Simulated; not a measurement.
**Run report: WTeSe, single-point calculation (part 1 of 3)**

System: WTeSe (P3m1, 6 atoms in the cell).
Method: DFT PBE+U, scalar-relativistic, plane waves, PAW, Ueff = 8 eV on W atom 5 d; Ueff = 8 eV on W atom 6 d, spin-polarised.

The structure derives from a Materials Project entry. It belongs to a series of runs on one base structure; here: natural orbitals of the symmetric run, filled by rank. Figures and captions count atoms from 1; the log counts them from 0 in places.

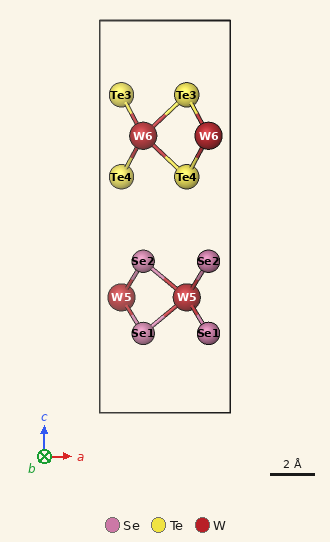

**Figure 1.** The structure (ball-and-stick view of the 2 × 1 repeat of the cell, with the vacuum cut short, along the b axis; atoms are numbered from 1 in the order of the input). Near neighbours in the crystal (not all of them lie inside the picture): Se has 3 W at 2.58 Å; Te has 3 W at 2.72 Å; W has 6 Se at 2.58 Å; W has 6 Te at 2.72 Å.

Input
```yaml
crystal:
  lattice:
    - [3.43710464, 0.0, 0.0]
    - [-1.71855232, 2.97661993, 0.0]
    - [0.0, 0.0, 24.47412973]
  atoms:
    - { symbol: Se, position: [0.6666666667, 0.3333333333, 0.083281] }
    - { symbol: Se, position: [0.6666666667, 0.3333333333, 0.217649] }
    - { symbol: Te, position: [0.3333333333, 0.6666666667, 0.527705] }
    - { symbol: Te, position: [0.3333333333, 0.6666666667, 0.375117] }
    - { symbol: W, position: [0.3333333333, 0.6666666667, 0.150433], spin: 2.0 }
    - { symbol: W, position: [0.6666666667, 0.3333333333, 0.451419], spin: -2.0 }
basis:
  ecutwfc: 420
  ecutrho_ratio: 4
kpoints:
  mp_grid: { grid: [6, 6, 1] }
hamiltonian:
  xc: pbe
  hubbard:
    sites:
      - { site: 4, l: d, u_eff: 8.0, starting_ns: [{ spin: up, occupation_matrix: s4up }, { spin: down, occupation_matrix: s4down }] }
      - { site: 5, l: d, u_eff: 8.0, starting_ns: [{ spin: up, occupation_matrix: s5up }, { spin: down, occupation_matrix: s5down }] }
    occupation_matrices:
      s4up:
        matrix:
          - [0.97, 0.0, 0.0, 0.0, 0.0]
          - [0.0, 0.02, 0.0, 0.0, 0.0]
          - [0.0, 0.0, 0.02, 0.0, 0.0]
          - [0.0, 0.0, 0.0, 0.02, 0.0]
          - [0.0, 0.0, 0.0, 0.0, 0.97]
      s4down:
        matrix:
          - [0.02, 0.0, 0.0, 0.0, 0.0]
          - [0.0, 0.02, 0.0, 0.0, 0.0]
          - [0.0, 0.0, 0.02, 0.0, 0.0]
          - [0.0, 0.0, 0.0, 0.02, 0.0]
          - [0.0, 0.0, 0.0, 0.0, 0.02]
      s5up:
        matrix:
          - [0.02, 0.0, 0.0, 0.0, 0.0]
          - [0.0, 0.02, 0.0, 0.0, 0.0]
          - [0.0, 0.0, 0.02, 0.0, 0.0]
          - [0.0, 0.0, 0.0, 0.02, 0.0]
          - [0.0, 0.0, 0.0, 0.0, 0.02]
      s5down:
        matrix:
          - [0.97, 0.0, 0.0, 0.0, 0.0]
          - [0.0, 0.02, 0.0, 0.0, -0.0019]
          - [0.0, 0.0, 0.02, 0.0, 0.0]
          - [0.0, 0.0, 0.0, 0.02, 0.0]
          - [0.0, -0.0019, 0.0, 0.0, 0.97]
    ns_hold: { iters: 10 }
scf:
  occupations: { method: gaussian, width: 0.05 }
  lower_state_search: "off"
  max_iter: 150
output:
  forces: true
  stress: true
  eigenvalues: true
  populations: true
  hubbard: { sites: [{ site: 4, l: d }, { site: 5, l: d }] }
  write_density: true
  write_potential: true
  elf: true
  volumetric_format: npy
magnetization:
  spin_polarized: true
```

Run on 4 threads of Intel Xeon (Sapphire Rapids), 16 GiB of memory available, shared host.

Launched with:
```bash
dft run input.yaml --threads 4 --pin off --max-ram 6144MiB --backend cpu --events-out ev --progress --plain --runs-dir out
```

Output
```
Warning: crystal.symmetry: narrowed to the stabiliser of the occupation matrices — unitary ops 6 → 2; lowered by the specified shells (site 4, l: d), (site 5, l: d); largest admitted image defect 1.3e-15, smallest excluded 7.1e-1 — at a splitting's scale: the group the occupation matrices' own texture admits
Se: projections on atomic orbitals take those of the free atom [Ar] 3d10 4s2 4p4, of charge +0.00 (hamiltonian.pseudopotentials.projection_atoms); the dataset's partial waves leave at most 2.3e-6 of an orbital's norm unspanned inside its sphere
Te: projections on atomic orbitals take those of the free atom [Kr] 4d10 5s2 5p4, of charge +0.00 (hamiltonian.pseudopotentials.projection_atoms); the dataset's partial waves leave at most 7.8e-6 of an orbital's norm unspanned inside its sphere
W: projections on atomic orbitals take those of the free atom [Kr 4d10 4f14] 5s2 5p6 5d4 6s2, of charge +0.00 (hamiltonian.pseudopotentials.projection_atoms); the dataset's partial waves leave at most 6.5e-5 of an orbital's norm unspanned inside its sphere
Engine: dft, x86_64-unknown-linux-gnu
Pseudopotentials: kind: paw
Pseudopotential: Se, paw, valence charge 16, recommended cutoff 420 eV (normal), Se.paw
Pseudopotential: Te, paw, valence charge 16, recommended cutoff 420 eV (normal), Te.paw
Pseudopotential: W, paw, valence charge 14, recommended cutoff 420 eV (normal), W.paw
Functional definition: PBE
  parameter kappa = 0.804
  parameter beta = 0.06672455060314922
  exchange = pbe_x(kappa = kappa, mu = beta*pi^2/3)
  correlation = pbe_c(beta = beta)
Crystal: 6 atoms, lattice volume = 250.394 Å³
Basis set: ecut = 420 eV, 4869 PW (Γ), exchange–correlation on 48×48×360 points (8 copies of the dense FFT grid, shifted against one another)
Bands: 58, of which v1, the nominal top of the filled ones, is band 46 counted from 1 (45 counted from 0)
Symmetry: 2 space group operations
k-points: 13 of 36 (time reversal used)
Non-local potential: Se, projectors of the file, l = 0: 2, l = 1: 2, l = 2: 3, l = 3: 1
Non-local potential: Te, projectors of the file, l = 0: 2, l = 1: 2, l = 2: 2, l = 3: 2
Non-local potential: W, projectors of the file, l = 0: 3, l = 1: 2, l = 2: 2, l = 3: 1
PAW form: soft (Blöchl's): semilocal exchange-correlation on the pseudo side does not see the compensation charge
PAW one-centre angular grid: Se, 590 points (default); XC on 64 Gauss nodes
PAW one-centre angular grid: Te, 590 points (default); XC on 64 Gauss nodes
PAW one-centre angular grid: W, 590 points (default); XC on 64 Gauss nodes
Starting moments: Σ|m| = 4 μB on 2 of 6 sites
Initial wavefunctions: pseudopotential atomic-orbital guess
Functional: x = pbe(κ = 0.804, μ = 0.2195149727645171), c = pbe(β = 0.06672455060314922)
SCF iter   1: F=—  HF=-45646.005949 eV  |F-HF|=—  |Δ(HF+E_count)|=         —  Δρ=3.42e-2 (↑3.42e-2 ↓3.35e-2)  dr2=1.22e1  dr2_m=1.18e0  M=0.167 μB ∫|m|=3.948 μB  β_m=0.30  ethr=3.10e-3  ⟨swp⟩=8.0  Hψ=6455  notcnv=0  defer=19
preconditioner: auto → Resta (q_TF=auto, 2.309 Å⁻¹)  ε∞=3.0  [insulator: Δε(μ)=0.138 eV  Ē_g=10.061 eV  σ=0.050 eV  W_gap=0.94  n_scr=58 (ndim 8)  ℏωp=14.1 eV  f_vac=0.422  D(μ)=0.23/eV (n_scr^D=2)  ε∞_Penn≈3.0  vacuum switching on, ρ_ref=7.3e-3 e/Å³]
spin=Collinear: Resta preconditioning applied to the charge; magnetization (m = ρ↑ − ρ↓) channel mixes plain (no charge-response kernel on spin).
SCF iter   2: F=—  HF=-45644.139304 eV  |F-HF|=—  |Δ(HF+E_count)|=    1.87e0  Δρ=2.07e-2 (↑2.07e-2 ↓2.03e-2)  dr2=1.71e0  dr2_m=5.66e-1  M=0.222 μB ∫|m|=3.847 μB  β_m=0.30  ethr=3.10e-3  ⟨swp⟩=3.8  Hψ=2838  notcnv=0  defer=108
SCF iter   3: F=—  HF=-45644.003738 eV  |F-HF|=—  |Δ(HF+E_count)|=   1.36e-1  Δρ=1.33e-2 (↑1.31e-2 ↓1.33e-2)  dr2=5.95e-1  dr2_m=2.85e-1  M=0.272 μB ∫|m|=3.858 μB  β_m=0.30  ethr=1.86e-3  ⟨swp⟩=2.7  Hψ=2307  notcnv=0  defer=114
SCF iter   4: F=—  HF=-45644.114221 eV  |F-HF|=—  |Δ(HF+E_count)|=   1.10e-1  Δρ=1.00e-2 (↑9.49e-3 ↓1.00e-2)  dr2=1.89e0  dr2_m=1.50e-1  M=-0.002 μB ∫|m|=3.872 μB  β_m=1.00  ethr=6.47e-4  ⟨swp⟩=3.8  Hψ=2328  notcnv=0  defer=113
SCF iter   5: F=—  HF=-45644.143044 eV  |F-HF|=—  |Δ(HF+E_count)|=   2.88e-2  Δρ=3.19e-3 (↑2.79e-3 ↓3.19e-3)  dr2=1.31e-1  dr2_m=7.83e-3  M=0.268 μB ∫|m|=3.958 μB  β_m=0.30  ethr=6.47e-4  ⟨swp⟩=3.5  Hψ=2546  notcnv=0  defer=112
SCF iter   6: F=—  HF=-45644.147755 eV  |F-HF|=—  |Δ(HF+E_count)|=   4.71e-3  Δρ=1.56e-3 (↑1.56e-3 ↓1.26e-3)  dr2=2.22e-2  dr2_m=2.26e-3  M=0.148 μB ∫|m|=3.946 μB  β_m=0.30  ethr=1.42e-4  ⟨swp⟩=2.2  Hψ=1822  notcnv=0  defer=115
SCF iter   7: F=—  HF=-45644.150975 eV  |F-HF|=—  |Δ(HF+E_count)|=   3.22e-3  Δρ=1.31e-3 (↑1.14e-3 ↓1.31e-3)  dr2=6.99e-2  dr2_m=2.69e-3  M=0.254 μB ∫|m|=3.959 μB  β_m=0.30  ethr=2.42e-5  ⟨swp⟩=2.0  Hψ=1904  notcnv=0  defer=115
SCF iter   8: F=—  HF=-45644.152967 eV  |F-HF|=—  |Δ(HF+E_count)|=   1.99e-3  Δρ=7.37e-4 (↑7.37e-4 ↓5.65e-4)  dr2=3.68e-2  dr2_m=6.71e-4  M=0.159 μB ∫|m|=3.961 μB  β_m=1.00  ethr=2.42e-5  ⟨swp⟩=1.5  Hψ=1440  notcnv=0  defer=115
SCF iter   9: F=—  HF=-45644.154388 eV  |F-HF|=—  |Δ(HF+E_count)|=   1.42e-3  Δρ=5.94e-4 (↑5.94e-4 ↓5.12e-4)  dr2=2.48e-2  dr2_m=5.33e-4  M=0.242 μB ∫|m|=3.973 μB  β_m=0.30  ethr=2.42e-5  ⟨swp⟩=1.4  Hψ=1606  notcnv=0  defer=107
SCF iter  10: F=—  HF=-45644.154577 eV  |F-HF|=—  |Δ(HF+E_count)|=   1.88e-4  Δρ=2.00e-4 (↑2.00e-4 ↓1.85e-4)  dr2=4.45e-3  dr2_m=3.61e-5  M=0.198 μB ∫|m|=3.975 μB  β_m=0.30  ethr=2.42e-5  ⟨swp⟩=1.0  Hψ=1408  notcnv=0  defer=107
SCF iter  11: F=—  HF=-45644.154774 eV  |F-HF|=—  |Δ(HF+E_count)|=   1.98e-4  Δρ=3.31e-4 (↑3.31e-4 ↓1.94e-4)  dr2=4.02e-3  dr2_m=1.24e-4  M=0.222 μB ∫|m|=3.973 μB  β_m=0.30  ethr=4.84e-6  ⟨swp⟩=1.7  Hψ=1633  notcnv=0  defer=108
Mixer restart at iter 11: flushing history
SCF iter  12: F=—  HF=-45646.852661 eV  |F-HF|=—  |Δ(HF+E_count)|=         —  Δρ=5.43e-3 (↑5.43e-3 ↓4.89e-3)  dr2=9.49e-1  dr2_m=1.94e-3  M=0.328 μB ∫|m|=4.026 μB  β_m=0.30  ethr=4.37e-6  ⟨swp⟩=4.3  Hψ=3022  notcnv=0  defer=108
SCF iter  13: F=—  HF=-45648.563383 eV  |F-HF|=—  |Δ(HF+E_count)|=    1.71e0  Δρ=5.44e-3 (↑5.44e-3 ↓5.28e-3)  dr2=9.55e-1  dr2_m=2.06e-3  M=0.203 μB ∫|m|=4.109 μB  β_m=1.00  ethr=4.37e-6  ⟨swp⟩=4.2  Hψ=3993  notcnv=0  defer=109
SCF iter  14: F=—  HF=-45649.559762 eV  |F-HF|=—  |Δ(HF+E_count)|=   9.96e-1  Δρ=5.67e-3 (↑5.67e-3 ↓5.11e-3)  dr2=1.14e0  dr2_m=3.67e-3  M=0.391 μB ∫|m|=4.188 μB  β_m=0.30  ethr=4.37e-6  ⟨swp⟩=3.7  Hψ=3690  notcnv=0  defer=108
SCF iter  15: F=—  HF=-45653.138442 eV  |F-HF|=—  |Δ(HF+E_count)|=    3.58e0  Δρ=2.21e-2 (↑2.17e-2 ↓2.21e-2)  dr2=1.93e1  dr2_m=1.56e-2  M=0.161 μB ∫|m|=4.192 μB  β_m=0.30  ethr=4.37e-6  ⟨swp⟩=5.5  Hψ=5754  notcnv=0  defer=142
SCF iter  16: F=—  HF=-45650.079239 eV  |F-HF|=—  |Δ(HF+E_count)|=    3.06e0  Δρ=6.04e-3 (↑6.04e-3 ↓5.74e-3)  dr2=8.97e-1  dr2_m=6.13e-3  M=0.333 μB ∫|m|=4.307 μB  β_m=1.00  ethr=4.37e-6  ⟨swp⟩=5.4  Hψ=5611  notcnv=0  defer=117
SCF iter  17: F=—  HF=-45650.510143 eV  |F-HF|=—  |Δ(HF+E_count)|=   4.31e-1  Δρ=6.42e-3 (↑6.42e-3 ↓6.33e-3)  dr2=1.22e0  dr2_m=2.64e-3  M=0.335 μB ∫|m|=4.414 μB  β_m=1.00  ethr=4.37e-6  ⟨swp⟩=2.8  Hψ=2960  notcnv=0  defer=109
SCF iter  18: F=—  HF=-45650.657057 eV  |F-HF|=—  |Δ(HF+E_count)|=   1.47e-1  Δρ=4.74e-3 (↑4.74e-3 ↓4.70e-3)  dr2=7.21e-1  dr2_m=1.71e-3  M=0.333 μB ∫|m|=4.500 μB  β_m=0.30  ethr=4.37e-6  ⟨swp⟩=3.3  Hψ=3419  notcnv=0  defer=109
Mixer restart at iter 18: flushing history
spin-set hold released at iteration 18 (site moments' squared step at or under half its running peak, from the soft ceiling on): the magnetisation degrees of freedom join the quasi-Newton model from the next iteration; the mixer history was flushed
SCF iter  19: F=—  HF=-45650.680418 eV  |F-HF|=—  |Δ(HF+E_count)|=   2.34e-2  Δρ=2.67e-3 (↑2.67e-3 ↓2.22e-3)  dr2=1.24e-1  dr2_m=2.55e-3  M=0.317 μB ∫|m|=4.591 μB  β_m=0.42  ethr=4.37e-6  ⟨swp⟩=3.4  Hψ=3702  notcnv=0  defer=110
SCF iter  20: F=—  HF=-45650.821889 eV  |F-HF|=—  |Δ(HF+E_count)|=   1.41e-1  Δρ=3.19e-3 (↑2.93e-3 ↓3.19e-3)  dr2=2.11e0  dr2_m=4.08e-3  M=0.233 μB ∫|m|=4.720 μB  β_m=0.30  ethr=4.37e-6  ⟨swp⟩=3.7  Hψ=3528  notcnv=0  defer=108  recentre
SCF iter  21: F=—  HF=-45650.782017 eV  |F-HF|=—  |Δ(HF+E_count)|=   3.99e-2  Δρ=2.53e-3 (↑2.53e-3 ↓1.36e-3)  dr2=2.60e-1  dr2_m=4.66e-3  M=0.330 μB ∫|m|=4.802 μB  β_m=0.18  ethr=4.37e-6  ⟨swp⟩=3.2  Hψ=3177  notcnv=0  defer=112
SCF iter  22: F=—  HF=-45650.831202 eV  |F-HF|=—  |Δ(HF+E_count)|=   4.92e-2  Δρ=1.90e-3 (↑1.85e-3 ↓1.90e-3)  dr2=5.14e-3  dr2_m=6.75e-3  M=0.300 μB ∫|m|=5.024 μB  β_m=0.66  ethr=4.37e-6  ⟨swp⟩=3.1  Hψ=3061  notcnv=0  defer=113
SCF iter  23: F=—  HF=-45650.890603 eV  |F-HF|=—  |Δ(HF+E_count)|=   5.94e-2  Δρ=3.01e-3 (↑3.01e-3 ↓1.74e-3)  dr2=1.29e-1  dr2_m=1.12e-2  M=0.349 μB ∫|m|=5.315 μB  β_m=0.83  ethr=4.37e-6  ⟨swp⟩=2.4  Hψ=2866  notcnv=0  defer=107  recentre
SCF iter  24: F=—  HF=-45650.907768 eV  |F-HF|=—  |Δ(HF+E_count)|=   1.72e-2  Δρ=2.94e-3 (↑2.94e-3 ↓1.68e-3)  dr2=1.35e-1  dr2_m=1.06e-2  M=0.353 μB ∫|m|=5.371 μB  β_m=0.16  ethr=4.37e-6  ⟨swp⟩=2.0  Hψ=1634  notcnv=0  defer=107
SCF iter  25: F=—  HF=-45650.932385 eV  |F-HF|=—  |Δ(HF+E_count)|=   2.46e-2  Δρ=2.51e-3 (↑2.51e-3 ↓1.93e-3)  dr2=1.03e-1  dr2_m=9.33e-3  M=0.336 μB ∫|m|=5.457 μB  β_m=0.34  ethr=4.37e-6  ⟨swp⟩=2.9  Hψ=2877  notcnv=0  defer=107
SCF iter  26: F=—  HF=-45651.108213 eV  |F-HF|=—  |Δ(HF+E_count)|=   1.76e-1  Δρ=2.84e-3 (↑2.44e-3 ↓2.84e-3)  dr2=8.05e-2  dr2_m=1.25e-2  M=0.111 μB ∫|m|=6.124 μB  β_m=0.77  ethr=4.37e-6  ⟨swp⟩=3.5  Hψ=3508  notcnv=0  defer=118
SCF iter  27: F=—  HF=-45651.178378 eV  |F-HF|=—  |Δ(HF+E_count)|=   7.02e-2  Δρ=3.05e-3 (↑3.05e-3 ↓2.60e-3)  dr2=4.73e-2  dr2_m=1.45e-2  M=0.111 μB ∫|m|=6.324 μB  β_m=0.88  ethr=4.37e-6  ⟨swp⟩=2.5  Hψ=2754  notcnv=0  defer=118
SCF iter  28: F=—  HF=-45651.232513 eV  |F-HF|=—  |Δ(HF+E_count)|=   5.41e-2  Δρ=3.47e-3 (↑3.47e-3 ↓2.69e-3)  dr2=1.42e-1  dr2_m=1.60e-2  M=0.107 μB ∫|m|=6.449 μB  β_m=0.42  ethr=4.37e-6  ⟨swp⟩=2.5  Hψ=2469  notcnv=0  defer=115
SCF iter  29: F=—  HF=-45651.302825 eV  |F-HF|=—  |Δ(HF+E_count)|=   7.03e-2  Δρ=3.22e-3 (↑2.71e-3 ↓3.22e-3)  dr2=2.57e-2  dr2_m=1.62e-2  M=-0.026 μB ∫|m|=6.642 μB  β_m=0.63  ethr=4.37e-6  ⟨swp⟩=3.0  Hψ=2888  notcnv=0  defer=116
SCF iter  30: F=—  HF=-45651.480441 eV  |F-HF|=—  |Δ(HF+E_count)|=   1.78e-1  Δρ=5.66e-3 (↑2.48e-3 ↓5.66e-3)  dr2=3.71e-1  dr2_m=3.21e-2  M=-0.444 μB ∫|m|=6.947 μB  β_m=0.99  ethr=4.37e-6  ⟨swp⟩=3.3  Hψ=3342  notcnv=0  defer=132  recentre
SCF iter  31: F=—  HF=-45651.255294 eV  |F-HF|=—  |Δ(HF+E_count)|=   2.25e-1  Δρ=3.82e-3 (↑2.42e-3 ↓3.82e-3)  dr2=4.26e-2  dr2_m=1.86e-2  M=-0.020 μB ∫|m|=6.502 μB  β_m=0.99  ethr=4.37e-6  ⟨swp⟩=3.4  Hψ=3404  notcnv=0  defer=144
SCF iter  32: F=—  HF=-45651.268494 eV  |F-HF|=—  |Δ(HF+E_count)|=   1.32e-2  Δρ=4.42e-3 (↑2.28e-3 ↓4.42e-3)  dr2=2.36e-1  dr2_m=2.20e-2  M=-0.105 μB ∫|m|=6.580 μB  β_m=0.33  ethr=4.37e-6  ⟨swp⟩=2.3  Hψ=2696  notcnv=0  defer=138  recentre
SCF iter  33: F=—  HF=-45651.248662 eV  |F-HF|=—  |Δ(HF+E_count)|=   1.98e-2  Δρ=3.51e-3 (↑2.45e-3 ↓3.51e-3)  dr2=4.42e-2  dr2_m=1.74e-2  M=-0.000 μB ∫|m|=6.524 μB  β_m=0.55  ethr=4.37e-6  ⟨swp⟩=2.2  Hψ=2722  notcnv=0  defer=138
SCF iter  34: F=—  HF=-45651.299206 eV  |F-HF|=—  |Δ(HF+E_count)|=   5.05e-2  Δρ=5.66e-3 (↑3.01e-3 ↓5.66e-3)  dr2=1.13e0  dr2_m=3.23e-2  M=-0.254 μB ∫|m|=6.762 μB  β_m=0.25  ethr=4.37e-6  ⟨swp⟩=3.0  Hψ=3035  notcnv=0  defer=138  recentre
SCF iter  35: F=—  HF=-45651.287582 eV  |F-HF|=—  |Δ(HF+E_count)|=   1.16e-2  Δρ=4.73e-3 (↑2.36e-3 ↓4.73e-3)  dr2=4.45e-1  dr2_m=2.34e-2  M=-0.130 μB ∫|m|=6.666 μB  β_m=1.00  ethr=4.37e-6  ⟨swp⟩=2.3  Hψ=2815  notcnv=0  defer=135
SCF iter  36: F=—  HF=-45651.255267 eV  |F-HF|=—  |Δ(HF+E_count)|=   3.23e-2  Δρ=4.35e-3 (↑2.42e-3 ↓4.35e-3)  dr2=9.85e-2  dr2_m=1.99e-2  M=0.051 μB ∫|m|=6.708 μB  β_m=1.00  ethr=4.37e-6  ⟨swp⟩=3.0  Hψ=3083  notcnv=0  defer=135
SCF iter  37: F=—  HF=-45651.244300 eV  |F-HF|=—  |Δ(HF+E_count)|=   1.10e-2  Δρ=4.50e-3 (↑2.35e-3 ↓4.50e-3)  dr2=1.79e-1  dr2_m=1.99e-2  M=0.045 μB ∫|m|=6.705 μB  β_m=0.18  ethr=4.37e-6  ⟨swp⟩=2.1  Hψ=2285  notcnv=0  defer=130
SCF iter  38: F=—  HF=-45651.306403 eV  |F-HF|=—  |Δ(HF+E_count)|=   6.21e-2  Δρ=4.26e-3 (↑2.55e-3 ↓4.26e-3)  dr2=3.31e-1  dr2_m=1.98e-2  M=-0.077 μB ∫|m|=6.832 μB  β_m=0.19  ethr=4.37e-6  ⟨swp⟩=2.9  Hψ=2946  notcnv=0  defer=130
SCF iter  39: F=—  HF=-45651.382696 eV  |F-HF|=—  |Δ(HF+E_count)|=   7.63e-2  Δρ=2.75e-3 (↑1.98e-3 ↓2.75e-3)  dr2=9.51e-2  dr2_m=8.88e-3  M=0.107 μB ∫|m|=7.007 μB  β_m=0.47  ethr=4.37e-6  ⟨swp⟩=3.0  Hψ=3219  notcnv=0  defer=131
SCF iter  40: F=—  HF=-45651.652550 eV  |F-HF|=—  |Δ(HF+E_count)|=   2.70e-1  Δρ=5.13e-3 (↑2.43e-3 ↓5.13e-3)  dr2=6.99e-2  dr2_m=2.37e-2  M=-0.443 μB ∫|m|=7.381 μB  β_m=0.82  ethr=4.37e-6  ⟨swp⟩=3.5  Hψ=3485  notcnv=0  defer=149
SCF iter  41: F=—  HF=-45651.773149 eV  |F-HF|=—  |Δ(HF+E_count)|=   1.21e-1  Δρ=1.65e-3 (↑1.37e-3 ↓1.65e-3)  dr2=3.20e-2  dr2_m=2.97e-3  M=-0.444 μB ∫|m|=7.493 μB  β_m=0.91  ethr=4.37e-6  ⟨swp⟩=3.2  Hψ=3270  notcnv=0  defer=150
SCF iter  42: F=—  HF=-45651.773027 eV  |F-HF|=—  |Δ(HF+E_count)|=   1.22e-4  Δρ=1.59e-3 (↑1.20e-3 ↓1.59e-3)  dr2=2.73e-2  dr2_m=2.98e-3  M=-0.444 μB ∫|m|=7.548 μB  β_m=0.95  ethr=4.37e-6  ⟨swp⟩=2.1  Hψ=2742  notcnv=0  defer=150
SCF iter  43: F=—  HF=-45651.785755 eV  |F-HF|=—  |Δ(HF+E_count)|=   1.27e-2  Δρ=5.33e-4 (↑4.84e-4 ↓5.33e-4)  dr2=2.98e-2  dr2_m=2.22e-4  M=-0.444 μB ∫|m|=7.649 μB  β_m=0.89  ethr=4.37e-6  ⟨swp⟩=3.0  Hψ=2938  notcnv=0  defer=158
SCF iter  44: F=—  HF=-45651.781441 eV  |F-HF|=—  |Δ(HF+E_count)|=   4.31e-3  Δρ=6.50e-4 (↑4.77e-4 ↓6.50e-4)  dr2=1.25e-2  dr2_m=5.18e-4  M=-0.444 μB ∫|m|=7.663 μB  β_m=0.80  ethr=4.37e-6  ⟨swp⟩=2.0  Hψ=2763  notcnv=0  defer=159
SCF iter  45: F=—  HF=-45651.783791 eV  |F-HF|=—  |Δ(HF+E_count)|=   2.35e-3  Δρ=3.28e-4 (↑3.04e-4 ↓3.28e-4)  dr2=1.36e-2  dr2_m=9.80e-5  M=-0.444 μB ∫|m|=7.700 μB  β_m=0.74  ethr=4.37e-6  ⟨swp⟩=2.1  Hψ=2344  notcnv=0  defer=164
SCF iter  46: F=—  HF=-45651.782596 eV  |F-HF|=—  |Δ(HF+E_count)|=   1.20e-3  Δρ=4.70e-4 (↑2.88e-4 ↓4.70e-4)  dr2=9.42e-3  dr2_m=1.91e-4  M=-0.445 μB ∫|m|=7.722 μB  β_m=0.58  ethr=4.37e-6  ⟨swp⟩=1.9  Hψ=1652  notcnv=0  defer=164
SCF iter  47: F=—  HF=-45651.778882 eV  |F-HF|=—  |Δ(HF+E_count)|=   3.71e-3  Δρ=8.16e-4 (↑4.21e-4 ↓8.16e-4)  dr2=1.07e-2  dr2_m=6.18e-4  M=-0.504 μB ∫|m|=7.775 μB  β_m=0.47  ethr=4.37e-6  ⟨swp⟩=2.0  Hψ=2076  notcnv=0  defer=164
SCF iter  48: F=—  HF=-45651.782312 eV  |F-HF|=—  |Δ(HF+E_count)|=   3.43e-3  Δρ=3.22e-4 (↑1.69e-4 ↓3.22e-4)  dr2=1.56e-3  dr2_m=1.03e-4  M=-0.460 μB ∫|m|=7.748 μB  β_m=0.60  ethr=4.37e-6  ⟨swp⟩=2.2  Hψ=1891  notcnv=0  defer=152
```

Run time: the run behind this (6 atoms in its input) took 45 s (wall time) on 4 threads of Intel Xeon Platinum 8488C (Sapphire Rapids). The machine was shared, and the program was a development build.
